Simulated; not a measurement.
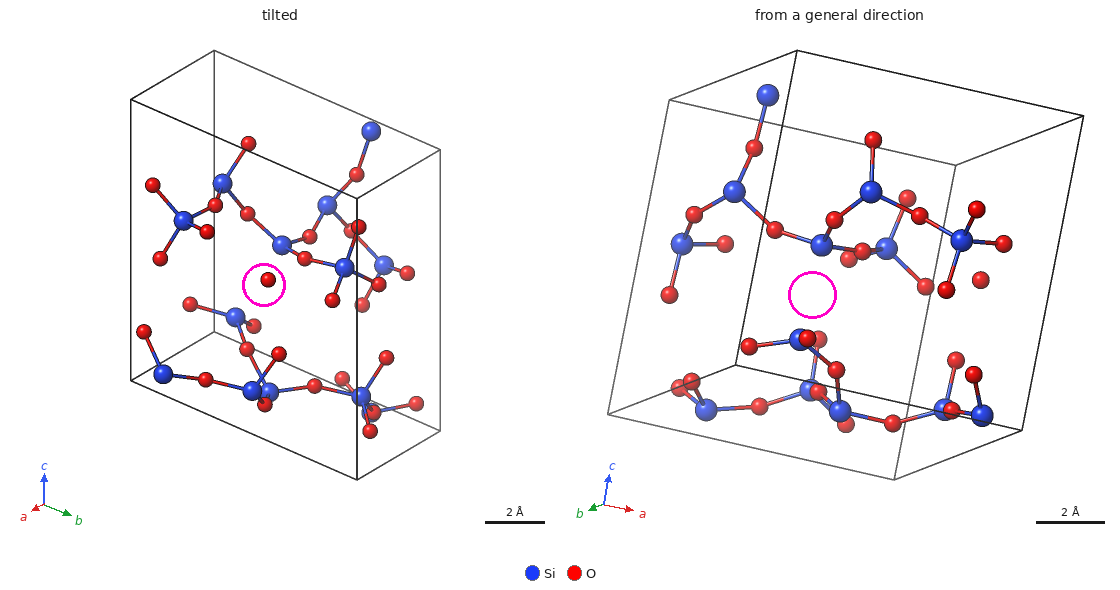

The image is a ball-and-stick drawing of a crystal, viewed slightly off an axis and from a general direction. The wireframe shows the supercell. The host is SiO$_{2}$, in a cell of 36 sites, and the cell carries a charge of +2. A ring marks the defect's site.

Question: How does this supercell depart from the perfect host?

Answer: An oxygen vacancy. Around the empty site lie two Si at about 1.5 Å.

The starting point was a structure listed in the Materials Project, repeated into a supercell with a point defect put in. Earlier steps of the study may have refined or changed the cell and positions. It was set up as input for a calculation with the program.

Cost: the PBE relaxation behind this (35 atoms in its input) lasted 6.8 min of wall time on 4 threads (processor not recorded). The program was a development build.
